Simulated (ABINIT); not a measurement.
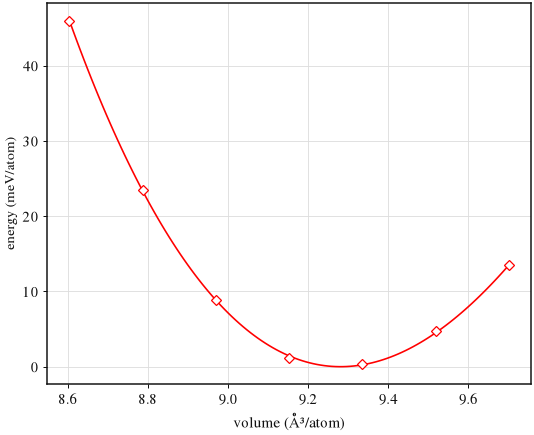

The figure shows the energy against volume for C, space group C2/m (No. 12).

Structure:
```
C
1.0
     2.12732   -1.22828    0.00000
     2.12732    1.22828    0.00000
    -1.37907    0.00000    3.50283
C
2
Direct
  0.16664 0.16664 0.99991
  0.83336 0.83336 0.00009
```

Method: plane-wave DFT, no spin polarisation; energies at scaled volumes of the given cell, shape and fractions fixed, counted from the fit's minimum, third-order Birch-Murnaghan fit (ABINIT 10.8.3). Level: PBE.

- k mesh: 13×13×8
- occupations: Fermi–Dirac
- smearing width: 0.05 eV
- potentials: JTH PAW PBE v2.0
- wave cutoff: 517 eV
- program settings: ecut fine grid 1034.03 eV

From this curve and the settings, what does the calculation give for the pressure at the same points?

The pressure falls from 22.37 GPa at volume 8.6036 Å³/atom to −11.11 GPa at 9.7019 Å³/atom, and changes sign near 9.27 Å³/atom.

| volume (Å³/atom) | pressure (GPa) |
| --- | --- |
| 8.6036 | 22.37 |
| 8.7866 | 15.50 |
| 8.9697 | 9.20 |
| 9.1527 | 3.44 |
| 9.3358 | −1.85 |
| 9.5188 | −6.71 |
| 9.7019 | −11.11 |

Caveats: paw spheres overlap; pressures at fixed basis lie under the slope of the energies; the atomic fractions, and in a volume scan the shape, are frozen while scaling, which makes layered, chain and framework solids too stiff.

Time and hardware: the PBE equation of state behind this (2 atoms in its input) took 2.8 min (wall time) on one thread of Arm Neoverse V1. Command: `abinit run.abi > log 2>&1`. The host was shared with other jobs, which can slow a run.
